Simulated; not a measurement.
## SbPbBrO2: band-structure calculation

SbPbBrO2 (I4mm, 5 atoms in the cell), computed with DFT, r2SCAN, plane waves, PAW, no spin polarisation.

The structure derives from a Materials Project entry. The geometry comes from this level: r2scan-rvv10 (a point of a series of strains).

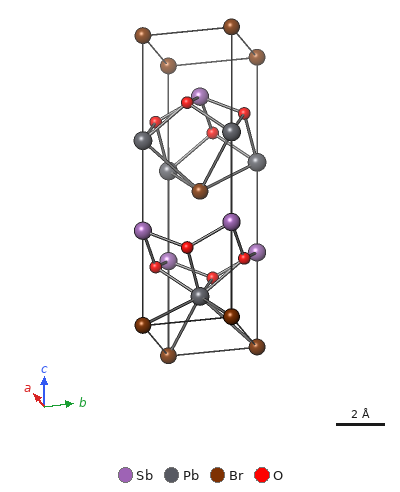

Fig. 1: The input geometry (ball-and-stick view of the cell 2 times as large as that of the calculation, set on its symmetry axes, seen at an oblique angle). An atom can appear more than once, as a periodic image.

### The input
```yaml
crystal:
  lattice:
    - [-1.9338228751, 1.9338228751, 6.4696612158]
    - [1.9338228751, -1.9338228751, 6.4696612158]
    - [1.9338228751, 1.9338228751, -6.4696612158]
  atoms:
    - { symbol: Sb, position: [0.3274989611, 0.3274989611, 0.0] }
    - { symbol: Pb, position: [0.6383690526, 0.6383690526, 0.0] }
    - { symbol: Br, position: [1.00091654, 1.00091654, 0.0] }
    - { symbol: O, position: [0.7545082231, 0.2545082231, 0.5] }
    - { symbol: O, position: [0.2545082231, 0.7545082231, 0.5] }
kpoints:
  mp_grid: { grid: [10, 10, 10] }
  band_path:
    path:
      - [0.0, 0.0, 0.0]
      - [0.0, 0.0, 0.5]
      - [0.25, 0.25, 0.25]
      - [0.0, 0.5, 0.0]
      - [0.5, 0.5, -0.5]
      - [0.2723362528, 0.7276637472, -0.2723362528]
      - [-0.2723362528, 0.2723362528, 0.2723362528]
      - [-0.0446725056, 0.0446725056, 0.5]
      - [0.5, 0.5, -0.0446725056]
      - [0.5, 0.5, -0.4089345011]
      - [0.302083, -0.307292, 0.307292]
    npoints: 1
hamiltonian:
  xc: r2scan
scf:
  occupations: { method: fixed }
  n_extra_bands: 5
output:
  forces: true
  stress: true
  eigenvalues: true
```

Run on 4 threads of Arm Neoverse V2, 24 GiB of memory available, shared host.

Launched with:
```bash
dft run input.yaml --threads 4 --pin off --max-ram 4608MiB --backend cpu --events-out ev --progress --plain --runs-dir out
```

### Log
```
basis.fft_grid_basis auto: the FFT boxes are laid along the combinations [[1, 0, 1], [0, 1, 1], [0, 0, 1]] of the cell's own vectors, 3.868, 3.868 and 7.024 Å long. The dense box has 30×30×54 points. Along the cell's own vectors, as sized, it would have 54×54×54, 3.24 times as many. Of the 8 symmetry operations that the crystal satisfies within crystal.symmetry.tolerance (time reversal apart; of a slab, those that keep its plane) the dense box along the cell's own vectors carries 8, and the one as laid loses 6 of those. basis.fft_grid_basis: typed keeps the cell's own vectors: state it where this run's energies or levels are differenced outside the engine with another run's, or held beside a run that keeps those vectors.
scf.n_extra_bands = 5 over 24 filled bands (N_el = 48.0): the run solves 29 bands
Engine: dft, aarch64-unknown-linux-gnu
Pseudopotentials: kind: paw
Pseudopotential: Sb, paw, valence charge 15, recommended cutoff 500 eV (meta_gga), Sb.paw
Pseudopotential: Pb, paw, valence charge 14, recommended cutoff 500 eV (meta_gga), Pb.paw
Pseudopotential: Br, paw, valence charge 7, recommended cutoff 500 eV (meta_gga), Br.paw
Pseudopotential: O, paw, valence charge 6, recommended cutoff 500 eV (meta_gga), O.paw
Functional definition: r2SCAN
  parameter k0 = 0.174
  parameter k1 = 0.065
  parameter a1 = 4.9479
  exchange = r2scan_x(k0 = k0, k1 = k1, a1 = a1)
  correlation = r2scan_c
Crystal: 5 atoms, lattice volume = 96.778 Å³
Basis set: ecut = 500 eV, 2451 PW (Γ), FFT grids on a1+a3, a2+a3, a3, exchange–correlation on 120×120×216 points (64 copies of the dense FFT grid, shifted against one another)
Bands: 29, of which v1, the nominal top of the filled ones, is band 24 counted from 1 (23 counted from 0)
Symmetry: 8 space group operations
Space group: I4mm (ITA 107), of the structure as read, at distance tolerance 4.6e-5 Å
k-points: 102 of 1000 (time reversal used)
Non-local potential: Sb, projectors of the file, l = 0: 2, l = 1: 2, l = 2: 2, l = 3: 2
Non-local potential: Pb, projectors of the file, l = 0: 2, l = 1: 2, l = 2: 2, l = 3: 2
Non-local potential: Br, projectors of the file, l = 0: 2, l = 1: 2, l = 2: 2
Non-local potential: O, projectors of the file, l = 0: 2, l = 1: 2, l = 2: 1
PAW form: soft (Blöchl's): semilocal exchange-correlation on the pseudo side does not see the compensation charge
PAW frozen core: Sb, regenerated for the run's functional (the file was generated under x = pbe(κ = 0.804, μ = 0.2195149727645171), c = pbe(β = 0.06672455060314922))
PAW frozen core: Pb, regenerated for the run's functional (the file was generated under x = pbe(κ = 0.804, μ = 0.2195149727645171), c = pbe(β = 0.06672455060314922))
PAW frozen core: Br, regenerated for the run's functional (the file was generated under x = pbe(κ = 0.804, μ = 0.2195149727645171), c = pbe(β = 0.06672455060314922))
PAW frozen core: O, regenerated for the run's functional (the file was generated under x = pbe(κ = 0.804, μ = 0.2195149727645171), c = pbe(β = 0.06672455060314922))
PAW one-centre angular grid: Sb, 590 points (default); XC on 160 Gauss nodes
PAW one-centre angular grid: Pb, 590 points (default); XC on 160 Gauss nodes
PAW one-centre angular grid: Br, 302 points (default); XC on 160 Gauss nodes
PAW one-centre angular grid: O, 302 points (default); XC on 160 Gauss nodes
Initial density: superposition of atomic densities (neutral atoms: chi_scale 0, normalization atom), corrected by the library's trained network
Initial wavefunctions: pseudopotential atomic-orbital guess
Functional: x = r2scan, c = r2scan; τ floored in thin density (d = 2e-4 eV/Å³)
SCF iter   1: F=—  HF=-22351.141129 eV  |F-HF|=—  |Δ(HF+E_count)|=         —  Δρ=6.99e-3  dr2=4.53e-2  dr2_τ=1.10e-1  ethr=1.77e-3  ⟨swp⟩=4.9  Hψ=11998  notcnv=0  defer=284
preconditioner: auto → Resta (q_TF=auto, 2.427 Å⁻¹)  ε∞=3.7  [insulator: Δε(μ)=1.919 eV  Ē_g=14.269 eV  n_scr=24 (ndim 8)  ℏωp=23.3 eV  f_vac=0.004  ε∞_Penn≈3.7]
SCF iter   2: F=—  HF=-22351.214275 eV  |F-HF|=—  |Δ(HF+E_count)|=   7.31e-2  Δρ=3.84e-3  dr2=1.11e-2  dr2_τ=6.35e-4  ethr=9.44e-5  ⟨swp⟩=2.5  Hψ=5965  notcnv=0  defer=304
SCF iter   3: F=—  HF=-22351.213862 eV  |F-HF|=—  |Δ(HF+E_count)|=   4.13e-4  Δρ=7.30e-4  dr2=3.74e-4  dr2_τ=5.44e-5  ethr=2.30e-5  ⟨swp⟩=2.6  Hψ=4933  notcnv=0  defer=306
SCF iter   4: F=—  HF=-22351.213939 eV  |F-HF|=—  |Δ(HF+E_count)|=   7.76e-5  Δρ=2.06e-4  dr2=3.60e-5  dr2_τ=4.32e-6  ethr=7.78e-7  ⟨swp⟩=2.0  Hψ=5063  notcnv=0  defer=306
SCF iter   5: F=—  HF=-22351.213949 eV  |F-HF|=—  |Δ(HF+E_count)|=   1.02e-5  Δρ=1.09e-4  dr2=1.12e-5  dr2_τ=9.18e-7  ethr=7.50e-8  ⟨swp⟩=2.0  Hψ=4054  notcnv=0  defer=226
SCF iter   6: F=—  HF=-22351.213949 eV  |F-HF|=—  |Δ(HF+E_count)|=   7.28e-7  Δρ=2.79e-5  dr2=7.79e-7  dr2_τ=9.96e-8  ethr=2.33e-8  ⟨swp⟩=2.0  Hψ=4770  notcnv=0  defer=229
SCF iter   7: F=—  HF=-22351.213949 eV  |F-HF|=—  |Δ(HF+E_count)|=   1.73e-8  Δρ=9.92e-6  dr2=1.18e-7  dr2_τ=2.86e-9  ethr=2.08e-10  ⟨swp⟩=12.2  Hψ=17974  notcnv=0
SCF iter   8: F=-22351.213949 eV  HF=-22351.213949 eV  |F-HF|=3.76e-9  |Δ(HF+E_count)|=   1.04e-8  Δρ=2.62e-6  dr2=7.59e-9  dr2_τ=1.77e-10  ethr=2.08e-10  ⟨swp⟩=4.7  Hψ=10188  notcnv=0
SCF 1 converged in 8 iterations: F = -22351.213949 eV  dr2 = 7.59e-9
  greatest PAW one-centre occupation: 0.995 electrons in one spin orbital (limit 2), on the Sb atom at site 0 (counted from 0), in its partial waves of l = 2
```

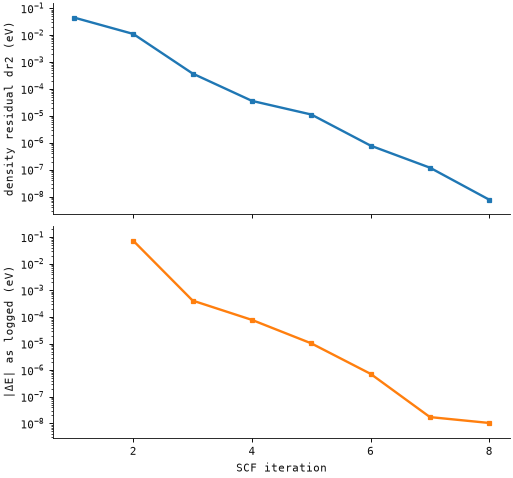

Fig. 2: Convergence of the self-consistent field: density residual dr2 and size of the energy change against the SCF iteration. The residual falls at every step.

```
NSCF: frozen V_eff on 11 k-points
SCF converged after 8 iterations
Free energy (F): -22351.213949 eV
Harris-Foulkes:  -22351.213949 eV  (|F-HF|=3.76e-9)
Internal energy: -22351.213949 eV  (E = F + TS)
E sigma→0 (E₀):  -22351.213949 eV
Fermi energy:    8.016471 eV
--- Per-component energies (eV) ---
  E_band       = -261.580959
  E_kinetic    = 980.559106
  E_local      = -4094.520733  (includes V_loc(G=0)·N_el)
  E_nonlocal   = 879.489892
  E_hartree    = 1719.808086
  E_xc         = -734.982595
  E_vxc        = -575.053535  (∫ρ·V_xc dr)
  E_paw        = -17622.102041  (= ΣΔE_a)
  E_vpaw       = -927.930662  (= ΣTr[D̂ρ^β])
  E_aug_tail   = 0.002100  (compensation charges beyond the density's cutoff)
  E_vtau       = 36.255832  (kinetic-family band-sum trace: ∫τ·v_τ [+ j·A + Jᵃ·Aᵃ] dr)
  E_ewald      = -3480.717228
  E_core_change = 1.249464  (= ΣΔE_core)
  E_smearing   = -0.000000  (= −TS)
  E_closure    = 0.000000  (closes the sum)
  Σ components = -22351.213949   (vs F -22351.213949, Δ=0.00e0)
--- Forces (eV/Å), atoms counted from 1 ---
  atom   1  Sb     0.00000000     0.00000000    -0.02227962
  atom   2  Pb    -0.00000000    -0.00000000    -0.00248721
  atom   3  Br    -0.00000000    -0.00000000     0.00320803
  atom   4  O     -0.00000000     0.00000000     0.01078300
  atom   5  O      0.00000000    -0.00000000     0.01078300
  max |Σ_I F_I| component: 7.19e-6 eV/Å
--- Stress (GPa, compression-positive) ---
        1.189966       0.000000      -0.000000
        0.000000       1.189966       0.000000
       -0.000000      -0.000000       1.241411
  P = ⅓ Tr σ = 1.2071 GPa (12.071 kbar)
--- Band table (eV; the first three rows and the last of 102) ---
  k-point 0: bands = ["-21.7639", "-21.6859", "-21.6859", "-21.6816", "-21.6742", "-12.1556", "-10.2503", "-8.2445", "-8.2442", "-8.2368", "-8.2368", "-8.0582", "-6.6587", "-0.5710", "2.3543", "2.3543", "2.3840", "5.5338", "5.7892", "5.8916", "5.8916", "6.4431", "6.4431", "7.4529", "10.1250", "12.6655", "13.8358", "13.8358", "14.8047"]
  k-point 1: bands = ["-21.7579", "-21.6895", "-21.6868", "-21.6784", "-21.6752", "-12.0636", "-10.3324", "-8.2591", "-8.2521", "-8.2432", "-8.2268", "-8.0299", "-6.5955", "-0.5448", "1.6271", "2.5665", "2.6300", "5.2039", "5.5117", "5.8956", "6.0239", "6.3653", "6.5485", "7.6887", "10.4578", "12.8250", "13.1311", "13.9370", "14.1801"]
  k-point 2: bands = ["-21.7423", "-21.6954", "-21.6888", "-21.6778", "-21.6736", "-11.8111", "-10.5418", "-8.2791", "-8.2758", "-8.2310", "-8.1932", "-7.9936", "-6.4412", "-0.6803", "0.8864", "2.4488", "3.3620", "4.6197", "4.6256", "5.9943", "6.0988", "6.2644", "7.1553", "7.6150", "10.8762", "12.4419", "13.0043", "13.6026", "14.2300"]
  k-point 101: bands = ["-21.7639", "-21.6859", "-21.6859", "-21.6816", "-21.6742", "-12.1501", "-10.2504", "-8.2444", "-8.2442", "-8.2365", "-8.2365", "-8.0579", "-6.7065", "-0.2063", "1.8169", "2.3247", "2.3247", "5.5376", "5.8970", "5.8970", "6.5672", "6.5672", "6.6522", "6.9661", "9.8438", "12.8748", "12.9500", "12.9500", "15.3468"]
```

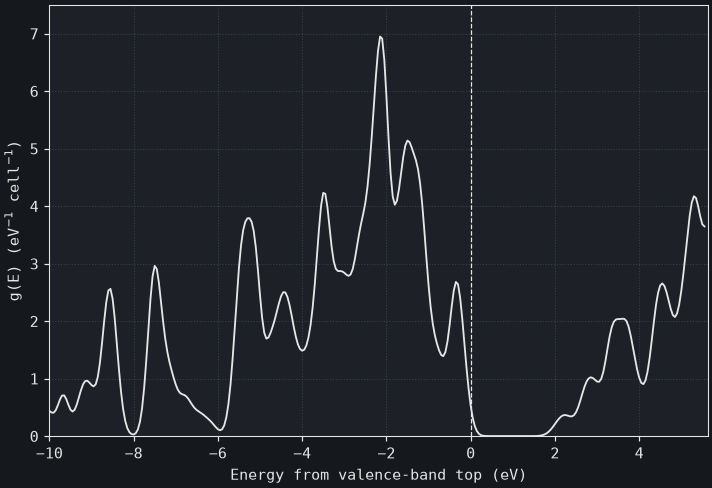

Fig. 3: Density of states (the curve is built from the levels of the k mesh with Gaussians 0.3 eV wide, which also blur the band edges), with energies from the valence-band top. There is a gap of 1.83 eV on the k-point mesh. Small ripples come from the finite k-point mesh.

### Key numbers

```csv
quantity,value
outcome,converged
space group (tolerance 0.01 Å),I4mm (107)
electrons treated,48
free energy,−22351.2139 eV
Fermi energy,8.016 eV
gap on the k-point mesh,1.83 eV
pressure,1.21 GPa
largest force (length of the vector),0.022 eV/Å
wall time,18 s (CPU time 70 s)
peak memory,0.73 GiB
```

### Notes

Spin–orbit coupling is left out, which matters for Pb.
